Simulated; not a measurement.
```
Zn Se
1.0
    -5.63325    5.63325   -5.63325
     5.63325    5.63325    5.63325
     5.63325   -5.63325   -5.63325
Zn Se
15 16
Direct
  0.01146 0.50305 0.50000
  0.50305 0.25000 0.26146
  0.75000 0.75000 0.50000
  0.25000 0.50305 0.26146
  0.50305 0.01146 0.50000
  0.99695 0.75841 0.24695
  0.75000 0.25000 0.00000
  0.48854 0.48854 0.99159
  0.75841 0.99695 0.24695
  0.01146 0.25000 0.75305
  0.25000 0.75000 0.00000
  0.99695 0.99695 0.00841
  0.74159 0.48854 0.73854
  0.48854 0.74159 0.73854
  0.25000 0.01146 0.75305
  0.25000 0.25000 0.73451
  0.00036 0.49877 0.74877
  0.48451 0.25000 0.50000
  0.74842 0.74842 0.74964
  0.25000 0.48451 0.50000
  0.49877 0.00036 0.74877
  0.00123 0.75158 0.50000
  0.75158 0.25000 0.25123
  0.49877 0.49877 0.25036
  0.75158 0.00123 0.50000
  0.00123 0.25000 0.00158
  0.25000 0.75158 0.25123
  0.01549 0.01549 0.26549
  0.74842 0.49964 0.99842
  0.49964 0.74842 0.99842
  0.25000 0.00123 0.00158
```

Method: DFT PBEsol, scalar-relativistic, plane waves, PAW.

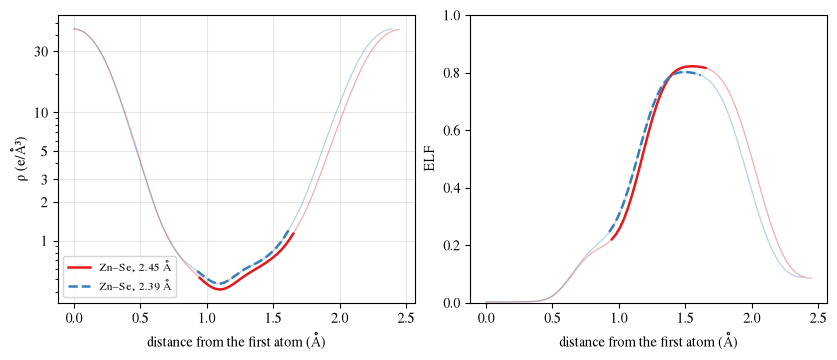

Zn15Se16 (cell charge −2, with a compensating background) (cell with a defect). Valence charge density (pseudo) and ELF along straight lines between neighbouring atoms. Thin, pale parts lie inside the atomic spheres.

The density is the valence pseudo-density of a PAW calculation; it isn't the true density close to the nuclei.

### Compare the contacts.

Zn–Se (2.45 Å): ρ is about 0.47 e/Å³ halfway, with its minimum of 0.41 e/Å³ about 1.1 Å from Zn; the ELF is about 0.60 at the midpoint.
Zn–Se (2.39 Å): ρ is about 0.52 e/Å³ halfway; the ELF is about 0.60 at the midpoint.

Run time: the PBEsol relaxation behind this (31 atoms in its input) took 62 s of wall time on 8 threads of Intel Xeon Platinum 8259CL (Skylake/Cascade Lake), with a peak memory of 2.3 GiB. The command was `dft run input.yaml --threads 8 --pin off --max-ram 20480MiB --backend cpu --events-out ev --progress --plain --runs-dir out`. The host was shared with other jobs. The program was a development build.
